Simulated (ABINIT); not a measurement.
## Single-point calculation, with input and output: HfC

The run: single-point calculation of HfC (P1, 4 atoms in the cell). Method and program: Kohn-Sham DFT of a periodic cell, PBEsol, PseudoDojo NC SR PBEsol v0.4.1 standard, no spin polarisation (ABINIT 10.8.3).

The structure derives from a Materials Project entry.

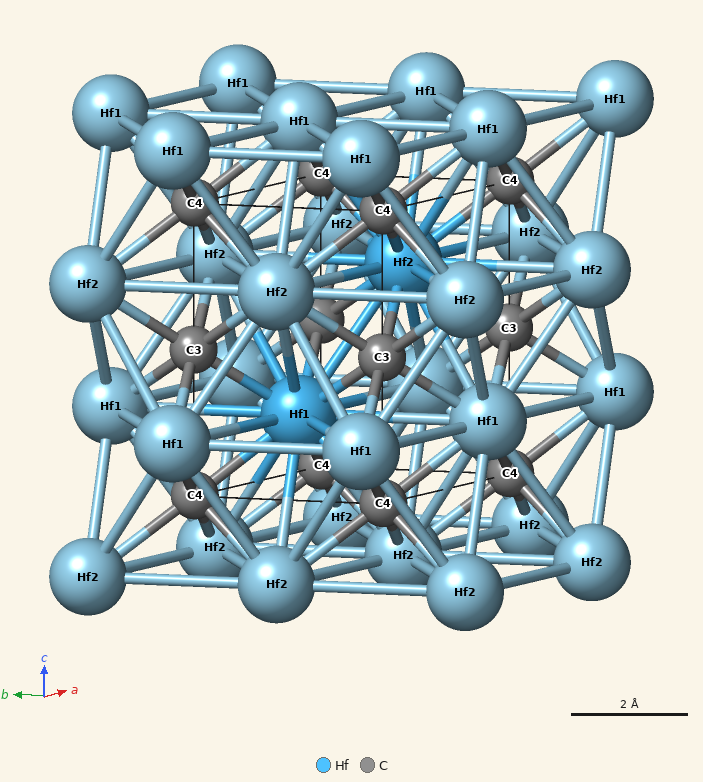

The structure as given in the input (ball-and-stick view of the cell of the calculation, seen at an oblique angle; neighbours outside the cell are drawn fainter; atoms are numbered from 1 in the order of the input). An atom can appear more than once, as a periodic image.

**Input file**
```
pp_dirpath "./"
pseudos "Hf.upf, C.upf"

acell 3*1.0 Angstrom
rprim
     3.3428660531     0.0000000000     0.0000000000
    -1.6714330265     2.8950069234     0.0000000000
     0.0000000000     0.0000000000     5.2027140000
ntypat 2
znucl 72 6
natom 4
typat 1 1 2 2
xred
     0.3387840000     0.6665510000     0.2562210000
     0.6766480000     0.3424410000     0.7491100000
     0.0096910000     0.0067720000     0.4996400000
     0.0012890000    -0.0052170000     0.0030640000
chkprim 0
chksymtnons 0
tolsym 1.0e-6

ecut 1115.666836 eV

kptopt 1
ngkpt 9 9 5
nshiftk 1
shiftk 0.0 0.0 0.0

ixc -116133

nband 20
occopt 3
tsmear 0.05 eV

nstep 100
tolvrs 1.0e-10

iomode 3
prtwf 0
prteig 0
prtebands 0
enunit 1
prtden 1
prtvha 1
prtvclmb 1
prtpot 1
prtelf 1
```

Run on 1 thread of Arm Neoverse N1, 24 GiB of memory available, shared host.

Launched with:
```bash
abinit run.abi > log 2>&1
```

**Output**
```
.Version 10.8.3 of ABINIT
 Symmetries : space group P1 (#  1); Bravais aP (primitive triclinic)
================================================================================
 Values of the parameters that define the memory need of the present run
     intxc =       0    ionmov =       0      iscf =       7    lmnmax =       8
     lnmax =       8     mgfft =      60  mpssoang =       4    mqgrid =    3001
     natom =       4  nloc_mem =       1    nspden =       1   nspinor =       1
    nsppol =       1      nsym =       1    n1xccc =    2501    ntypat =       2
    occopt =       3   xclevel =       2
       mpw =        4305          nfft =       96000          nkpt =         203
================================================================================
================================================================================

--------------------------------------------------------------------------------
------------- Echo of variables that govern the present computation ------------
--------------------------------------------------------------------------------
 -outvars: echo values of preprocessed input variables --------
            acell      1.8897261259E+00  1.8897261259E+00  1.8897261259E+00 Bohr
              amu      1.78490000E+02  1.20110000E+01
          chkprim           0
      chksymtnons           0
             ecut      4.10000000E+01 Hartree
           enunit           1
                       outvar_i_n : Printing only first  50 k-points.
              ixc     -116133
                       outvar_i_n : Printing only first  50 k-points.
         kptrlatt        9    0    0      0    9    0      0    0    5
          kptrlen      4.91585229E+01
            natom           4
            nband          20
            ngfft          40      40      60
             nkpt         203
            nstep         100
             nsym           1
           ntypat           2
                       prtocc : prtvol=0, do not print more k-points.
           occopt           3
        prtebands           0
           prteig           0
           prtelf           1
           prtpot           1
         prtvclmb           1
           prtvha           1
            prtwf           0
            rprim      3.3428660531E+00  0.0000000000E+00  0.0000000000E+00
                      -1.6714330265E+00  2.8950069234E+00  0.0000000000E+00
                       0.0000000000E+00  0.0000000000E+00  5.2027140000E+00
          spgroup           1
           tolsym      1.00000000E-06
           tolvrs      1.00000000E-10
           tsmear      1.83746611E-03 Hartree
            typat      1  1  2  2
                       outvars : Printing only first  50 k-points.
           xangst      1.8414177687E-02  1.9296697598E+00  1.3330445838E+00
                       1.6895764321E+00  9.9136906586E-01  3.8974050845E+00
                       2.1076770465E-02  1.9604986885E-02  2.5994840230E+00
                       1.3028820442E-02 -1.5103251119E-02  1.5941115696E-02
            xcart      3.4797752662E-02  3.6465473595E+00  2.5190891770E+00
                       3.1928367254E+00  1.8734160242E+00  7.3650282115E+00
                       3.9829323798E-02  3.7048055915E-02  4.9123128721E+00
                       2.4620902378E-02 -2.8541008226E-02  3.0124342807E-02
             xred      3.3878400000E-01  6.6655100000E-01  2.5622100000E-01
                       6.7664800000E-01  3.4244100000E-01  7.4911000000E-01
                       9.6910000000E-03  6.7720000000E-03  4.9964000000E-01
                       1.2890000000E-03 -5.2170000000E-03  3.0640000000E-03
            znucl       72.00000    6.00000

================================================================================

 chkinp: Checking input parameters for consistency.

================================================================================
== DATASET  1 ==================================================================

--- !DatasetInfo
iteration_state: {dtset: 1, }
dimensions: {natom: 4, nkpt: 203, mband: 20, nsppol: 1, nspinor: 1, nspden: 1, mpw: 4305, }
cutoff_energies: {ecut:  41.0, pawecutdg:  -1.0, }
electrons: {nelect:   3.20000000E+01, charge:   0.00000000E+00, occopt:   3.00000000E+00, tsmear:   1.83746611E-03, }
meta: {optdriver: 0, ionmov: 0, optcell: 0, iscf: 7, paral_kgb: 0, }
...

 Real(R)+Recip(G) space primitive vectors, cartesian coordinates (Bohr,Bohr^-1):
 R(1)=  6.3171013  0.0000000  0.0000000  G(1)=  0.1583005  0.0913948  0.0000000
 R(2)= -3.1585507  5.4707702  0.0000000  G(2)=  0.0000000  0.1827896  0.0000000
 R(3)=  0.0000000  0.0000000  9.8317046  G(3)=  0.0000000  0.0000000  0.1017118
 Unit cell volume ucvol=  3.3977791E+02 bohr^3
 Angles (23,13,12)=  9.00000000E+01  9.00000000E+01  1.20000000E+02 degrees

 getcut: wavevector=  0.0000  0.0000  0.0000  ngfft=  40  40  60
         ecut(hartree)=     41.000   => boxcut(ratio)=   2.11722

--- Pseudopotential description ------------------------------------------------
- pspini: atom type   1  psp file is ./Hf.upf
12 -116133 3 -1 1656                          pspcod,pspxc,lmax,lloc,mmax
     nproj     2     2     2     2

- pspini: atom type   2  psp file is ./C.upf
12 -116133 1 -1 1248                          pspcod,pspxc,lmax,lloc,mmax
     nproj     2     2     0     0

   1.68575360E+03                                ecore*ucvol(ha*bohr**3)
--------------------------------------------------------------------------------

================================================================================

--- !BeginCycle
iteration_state: {dtset: 1, }
solver: {iscf: 7, nstep: 100, nline: 4, wfoptalg: 0, }
tolerances: {tolvrs: 1.00E-10, }
...

     iter   Etot(hartree)      deltaE(h)  residm     vres2
 ETOT  1  -124.54961465829    -1.245E+02 1.026E-01 1.678E+03
 ETOT  2  -124.54168820795     7.926E-03 9.133E-02 2.031E+03
 ETOT  3  -124.89069993730    -3.490E-01 1.190E-02 2.079E+00
 ETOT  4  -124.89150048879    -8.006E-04 6.001E-03 6.246E-01
 ETOT  5  -124.89151076713    -1.028E-05 3.021E-03 4.181E-01
 ETOT  6  -124.89155720177    -4.643E-05 2.869E-03 2.013E-03
 ETOT  7  -124.89155743335    -2.316E-07 1.549E-03 3.059E-04
 ETOT  8  -124.89155745106    -1.770E-08 2.130E-03 1.349E-05
 ETOT  9  -124.89155745240    -1.340E-09 1.083E-03 1.937E-07
 ETOT 10  -124.89155745241    -1.917E-11 1.188E-03 4.195E-09
 ETOT 11  -124.89155745242    -1.535E-12 5.221E-04 1.744E-10
 ETOT 12  -124.89155745242    -1.023E-12 5.090E-04 8.028E-12

 At SCF step   12       vres2   =  8.03E-12 < tolvrs=  1.00E-10 =>converged.

 Compute ELF
--------------------------------------------------------------------------------

 Compute kinetic energy density

 Compute gradient of the electron density
 Electron Localization Function (ELF) [min:0;max:1]
)     Maximum=    8.6767E-01  at reduced coord.    0.4500    0.5750    0.2500
)     Minimum=    3.3181E-06  at reduced coord.    0.0000    0.0000    0.0000
   Integrated=    1.3552E+02

--------------------------------------------------------------------------------
 End of ELF section

 Cartesian components of stress tensor (hartree/bohr^3)
  sigma(1 1)=  2.72664309E-04  sigma(3 2)=  3.45691050E-06
  sigma(2 2)=  2.75937499E-04  sigma(3 1)=  4.51231711E-07
  sigma(3 3)=  1.62494242E-04  sigma(2 1)=  6.01519116E-08

--- !ResultsGS
iteration_state: {dtset: 1, }
comment   : Summary of ground state results
lattice_vectors:
- [  6.3171013,   0.0000000,   0.0000000, ]
- [ -3.1585507,   5.4707702,   0.0000000, ]
- [  0.0000000,   0.0000000,   9.8317046, ]
lattice_lengths: [   6.31710,    6.31710,    9.83170, ]
lattice_angles: [ 90.000,  90.000, 120.000, ] # degrees, (23, 13, 12)
lattice_volume:   3.3977791E+02
convergence: {deltae: -1.023E-12, res2:  8.028E-12, residm:  5.090E-04, diffor: null, }
etotal    :  -1.24891557E+02
entropy   :   0.00000000E+00
fermie    :   4.21016006E-01
cartesian_stress_tensor: # hartree/bohr^3
- [  2.72664309E-04,   6.01519116E-08,   4.51231711E-07, ]
- [  6.01519116E-08,   2.75937499E-04,   3.45691050E-06, ]
- [  4.51231711E-07,   3.45691050E-06,   1.62494242E-04, ]
pressure_GPa:  -6.9737E+00
xred      :
- [  3.3878E-01,   6.6655E-01,   2.5622E-01, Hf]
- [  6.7665E-01,   3.4244E-01,   7.4911E-01, Hf]
- [  9.6910E-03,   6.7720E-03,   4.9964E-01,  C]
- [  1.2890E-03,  -5.2170E-03,   3.0640E-03,  C]
cartesian_forces: # hartree/bohr
- [ -3.85696039E-04,   8.20767214E-04,  -1.20222699E-02, ]
- [ -2.57876519E-04,  -6.85539923E-03,   1.05125053E-02, ]
- [ -3.49845177E-04,  -1.65235815E-05,   3.32861401E-03, ]
- [  9.93417735E-04,   6.05115560E-03,  -1.81884946E-03, ]
force_length_stats: {min:   3.34698908E-03, max:   1.25529187E-02, mean:   8.58813722E-03, }
...

 Integrated electronic density in atomic spheres:
 ------------------------------------------------
 Atom  Sphere_radius  Integrated_density
    1        2.00000          8.44526254
    2        2.00000          8.44149883
    3        2.00000          3.84499470
    4        2.00000          3.80061050
================================================================================

 ----iterations are completed or convergence reached----

 Mean square residual over all n,k,spin=   15.992E-07; max=  50.896E-05
 reduced coordinates (array xred) for    4 atoms
       0.338784000000      0.666551000000      0.256221000000
       0.676648000000      0.342441000000      0.749110000000
       0.009691000000      0.006772000000      0.499640000000
       0.001289000000     -0.005217000000      0.003064000000
 rms dE/dt=  4.8627E-02; max dE/dt=  1.1820E-01; dE/dt below (all hartree)
    1       0.002436485845     -0.005708467715      0.118199410843
    2       0.001629036987      0.036689799470     -0.103355841337
    3       0.002210012316     -0.001014605404     -0.032725944369
    4      -0.006275515588     -0.029966719986      0.017882395766

 cartesian coordinates (angstrom) at end:
    1      0.01841417768683     1.92966975979919     1.33304458379400
    2      1.68957643207032     0.99136906585602     3.89740508454000
    3      0.02107677046513     0.01960498688526     2.59948402296000
    4      0.01302882044170    -0.01510325111938     0.01594111569600

 cartesian forces (hartree/bohr) at end:
    1     -0.00038569603886     0.00082076721369    -0.01202226986770
    2     -0.00025787651895    -0.00685539922785     0.01051250531499
    3     -0.00034984517672    -0.00001652358151     0.00332861401162
    4      0.00099341773454     0.00605115559567    -0.00181884945891
 frms,max,avg= 5.4394169E-03 1.2022270E-02  -7.741E-10 -7.378E-10 -5.315E-10 h/b

 cartesian forces (eV/Angstrom) at end:
    1     -0.01983328774926     0.04220554707344    -0.61820997277456
    2     -0.01326054376710    -0.35251880191073     0.54057475801917
    3     -0.01798976229586    -0.00084967672393     0.17116421442429
    4      0.05108359381221     0.31116293156122    -0.09352899966890
 frms,max,avg= 2.7970606E-01 6.1820997E-01  -3.981E-08 -3.794E-08 -2.733E-08 e/A
 length scales=  1.889726125908  1.889726125908  1.889726125908 bohr
              =  1.000000000000  1.000000000000  1.000000000000 angstroms
 Fermi (or HOMO) energy (eV) =  11.45643   Average Vxc (eV)= -12.87475
 Eigenvalues (   eV  ) for nkpt= 203  k points:
 kpt#   1, nband= 20, wtk=  0.00247, kpt=  0.0000  0.0000  0.0000 (reduced coord)
 -49.91160  -49.84810  -19.05407  -18.48430  -18.47194  -18.38262  -18.38198  -18.30208
  -1.47803    2.93776    4.59651    8.35273    8.39178   10.23367   10.39108   12.48164
  12.87539   12.91964   13.35060   13.45084
 prteigrs : prtvol=0 or 1, do not print more k-points.

--- !EnergyTerms
iteration_state     : {dtset: 1, }
comment             : Components of total free energy in Hartree
kinetic             :  3.69516700094399E+01
hartree             :  1.32976326410592E+01
xc                  : -3.26017730071233E+01
Ewald energy        : -9.52134659370694E+01
psp_core            :  4.96133964903027E+00
local_psp           : -5.71545605592103E+01
non_local_psp       :  4.86776180986676E+00
internal            : -1.24891395394007E+02
'-kT*entropy'       : -1.62058410165605E-04
total_energy        : -1.24891557452417E+02
total_energy_eV     : -3.39847240869984E+03
band_energy         : -1.17198234184409E+01
...

 Cartesian components of stress tensor (hartree/bohr^3)
  sigma(1 1)=  2.72664309E-04  sigma(3 2)=  3.45691050E-06
  sigma(2 2)=  2.75937499E-04  sigma(3 1)=  4.51231711E-07
  sigma(3 3)=  1.62494242E-04  sigma(2 1)=  6.01519116E-08

-Cartesian components of stress tensor (GPa)         [Pressure= -6.9737E+00 GPa]
- sigma(1 1)=  8.02206092E+00  sigma(3 2)=  1.01705818E-01
- sigma(2 2)=  8.11836152E+00  sigma(3 1)=  1.32756953E-02
- sigma(3 3)=  4.78074567E+00  sigma(2 1)=  1.76973034E-03

== END DATASET(S) ==============================================================
================================================================================

 -outvars: echo values of variables after computation  --------
            acell      1.8897261259E+00  1.8897261259E+00  1.8897261259E+00 Bohr
           etotal     -1.2489155745E+02
            fcart     -3.8569603886E-04  8.2076721369E-04 -1.2022269868E-02
                      -2.5787651895E-04 -6.8553992279E-03  1.0512505315E-02
                      -3.4984517672E-04 -1.6523581510E-05  3.3286140116E-03
                       9.9341773454E-04  6.0511555957E-03 -1.8188494589E-03
            rprim      3.3428660531E+00  0.0000000000E+00  0.0000000000E+00
                      -1.6714330265E+00  2.8950069234E+00  0.0000000000E+00
                       0.0000000000E+00  0.0000000000E+00  5.2027140000E+00
           strten      2.7266430859E-04  2.7593749940E-04  1.6249424242E-04
                       3.4569104962E-06  4.5123171119E-07  6.0151911646E-08
           xangst      1.8414177687E-02  1.9296697598E+00  1.3330445838E+00
                       1.6895764321E+00  9.9136906586E-01  3.8974050845E+00
                       2.1076770465E-02  1.9604986885E-02  2.5994840230E+00
                       1.3028820442E-02 -1.5103251119E-02  1.5941115696E-02
             xred      3.3878400000E-01  6.6655100000E-01  2.5622100000E-01
                       6.7664800000E-01  3.4244100000E-01  7.4911000000E-01
                       9.6910000000E-03  6.7720000000E-03  4.9964000000E-01
                       1.2890000000E-03 -5.2170000000E-03  3.0640000000E-03
 Calculation completed.
```

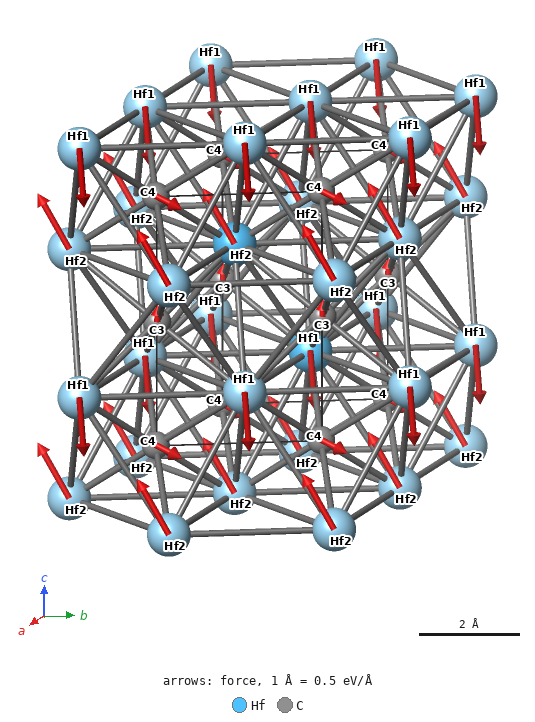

Forces on the atoms as red arrows (ball-and-stick view of the cell of the calculation, seen slightly off an axis; neighbours outside the cell are drawn fainter; atoms are numbered from 1 in the order of the input). The largest act on Hf2 (0.65 eV/Å); Hf1 (0.62 eV/Å); C4 (0.33 eV/Å). The geometry is not a stationary point of this energy.

**Key numbers**

- outcome: converged
- space group (tolerance 0.01 Å): P1 (1)
- electrons treated: 32
- free energy: −3398.4724 eV
- Fermi energy: 11.456 eV
- gap on the k-point mesh: none (metallic)
- pressure: −6.97 GPa
- largest force (length of the vector): 0.645 eV/Å
- wall time: 19 min
- peak memory: 0.34 GiB

**Remarks**

Spin–orbit coupling is left out, which matters for Hf. The cell is under a tension of 7.0 GPa at this level, so it is not at its equilibrium volume.
